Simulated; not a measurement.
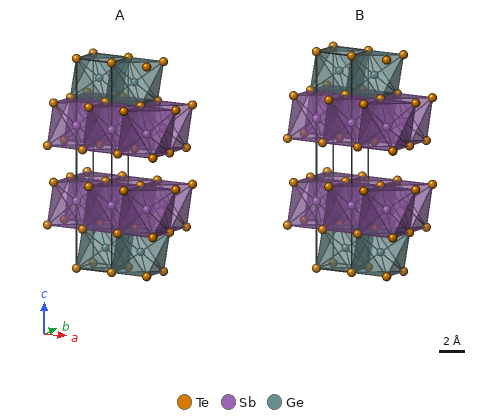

Two geometries of a crystal of Ge2Sb2Te5 (set up in P-3m1), drawn at one scale. One is the start of a relaxation, the other its converged end. A polyhedral model of the cell of the calculation, repeated 2 × 1 × 1 with one cell outlined, seen slightly off an axis.

Theory: Kohn-Sham DFT of a periodic cell, PBE, built-in PAW. Settings: plane-wave cutoff 420 eV; k-point mesh 7 × 7 × 2; occupations fermi-dirac; smearing width 0.05 eV; no spin polarisation; cell and atoms relaxed; force threshold 0.01 eV/Å; at most 40 steps.

**Which geometry has the lower energy?**

Structure B is the relaxed one. The run lets cell and atoms move. The largest moves relative to the cell, 0.25 Å, are those of Te atoms. Largest moves by element: Te 0.25 Å, Sb 0.19 Å, Ge 0.08 Å. The drawn cell changes as follows: a = b 4.294 → 4.292 Å (0.0 %), c 17.101 → 17.665 Å (+3.3 %); the volume changes by +3.2 %. Among the contacts that change: Ge–Te 3.040 → 3.025 Å, Sb–Te 3.202 → 3.209 Å. The space group stays P-3m1 (No. 164). After 5 accepted moves (6 points after the start) the energy has fallen by 4.2 meV per atom. The largest force component goes from 0.091 to 0.0023 eV/Å. Pressure: 0.32 GPa at the start and 0.01 GPa at the end. At 1 point the geometry stayed and the basis and grid were re-selected for the new cell (energy shift of 0.2 meV per atom at most each time). Cost: 80 s on 4 threads of Arm Neoverse N1, on a shared host, peak memory 1 GiB.

Limits of the set-up: without a dispersion correction the spacing of layers or molecules that only dispersion holds together is unreliable.
